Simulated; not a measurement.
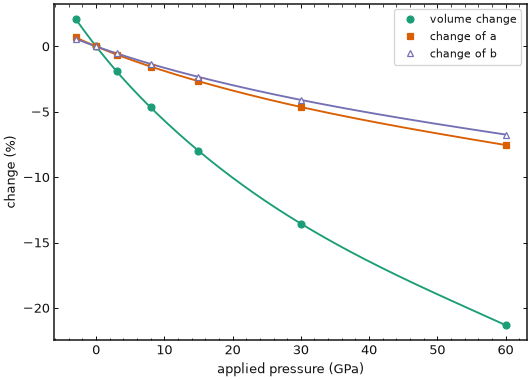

The plot gives the computed volume change, change of a and change of b against applied pressure for TiSi₂, space group Fddd (No. 70).

Cell as given: a = 5.898 Å, b = 4.870 Å, c = 4.733 Å, α = 75.76°, β = 53.16°, γ = 51.07°; 6 atoms.

How it was computed, with an electronic-structure code: volume, enthalpy and cell of a crystal along a series of hydrostatic pressures at zero temperature, keeping its symmetry; changes are against the given cell; the k mesh follows the cell and the gap; plane waves with PAW datasets, Γ-centred k mesh. Level: PBEsol, no spin polarisation.

wave cutoff 420 eV; occupations Gaussian; k mesh at zero pressure 10×10×10; smearing width at zero pressure 0.1 eV.

How does the volume change vary with applied pressure?

Answer. It falls from 2.10 % at applied pressure −3 GPa to −21.31 % at 60 GPa.

How does the change of a vary with applied pressure?

Answer. It falls from 0.69 % at applied pressure −3 GPa to −7.54 % at 60 GPa.

How does the change of b vary with applied pressure?

Answer. It falls from 0.58 % at applied pressure −3 GPa to −6.74 % at 60 GPa.

Cost: 7 timed runs behind this (inputs of 6 atoms) took 59 s to 2.9 min of wall time each (median 66 s), on one thread of Intel Xeon Platinum 8488C (Sapphire Rapids). Of these: PBEsol cell relaxation, 2.9 min. The hosts were shared, so the times are rough. The program was a development build.
